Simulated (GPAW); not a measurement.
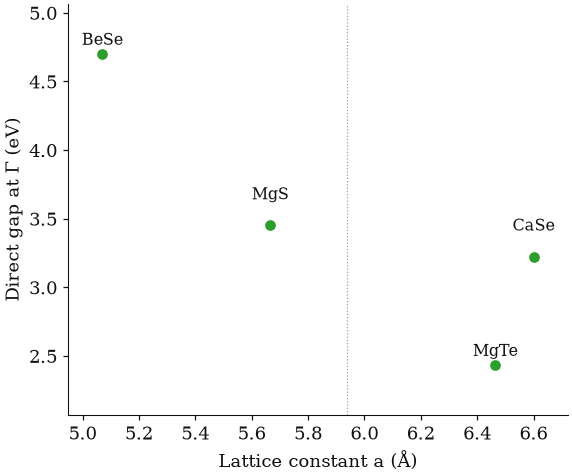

Direct gap at Γ, for five zincblende crystals against the lattice constant, each in its database cell. All by GPAW with PBE, without spin-orbit coupling, no moments; potentials: GPAW PAW data sets (gpaw-data 1.2.1).

| compound | a (Å) | k mesh | Γ (eV) | smallest gap found (eV) |
| --- | --- | --- | --- | --- |
| BeSe | 5.070 | 9×9×9 | 4.70 | 2.61 |
| MgS | 5.666 | 8×8×8 | 3.45 | 3.45 |
| MgTe | 6.464 | 7×7×7 | 2.43 | 2.43 |
| CaSe | 6.600 | 7×7×7 | 3.22 | 3.14 |

Q: MgSe (a = 5.938 Å, dotted line) is left out. Estimate its value at Γ.

A: A straight line through the other values at Γ gives 3.47 eV. The run gives 2.68 eV at Γ, so the line misses by 0.79 eV: a straight line in the lattice constant doesn't capture this level.

Q: Does the value at Γ follow the lattice constant?

A: Loosely: it tends to fall by about 1.1 eV per Å (correlation −0.80). That rests on BeSe alone: without it the correlation is −0.36. More than one element changes from compound to compound, so size isn't the only cause. The lowest value is 2.43 eV (MgTe) and the highest 4.70 eV (BeSe).

LDA, GGA and most meta-GGA functionals understate gaps. Spin-orbit coupling is left out, which matters for Te and Se. The usual form of MgS is rocksalt. The usual form of MgSe is rocksalt. The usual form of MgTe is wurtzite or NiAs-type. The usual form of CaSe is rocksalt. The cells aren't all at rest for this functional, so they lie at different pressures. In BeSe and CaSe the smallest gap is indirect or lies off these points.

Run times: 5 timed runs behind this (PBE single point; inputs of 2 atoms) took 13 to 26 s of wall time each (median 16 s), on one thread of various AMD EPYC and Intel Xeon processors. The hosts were shared with other jobs.
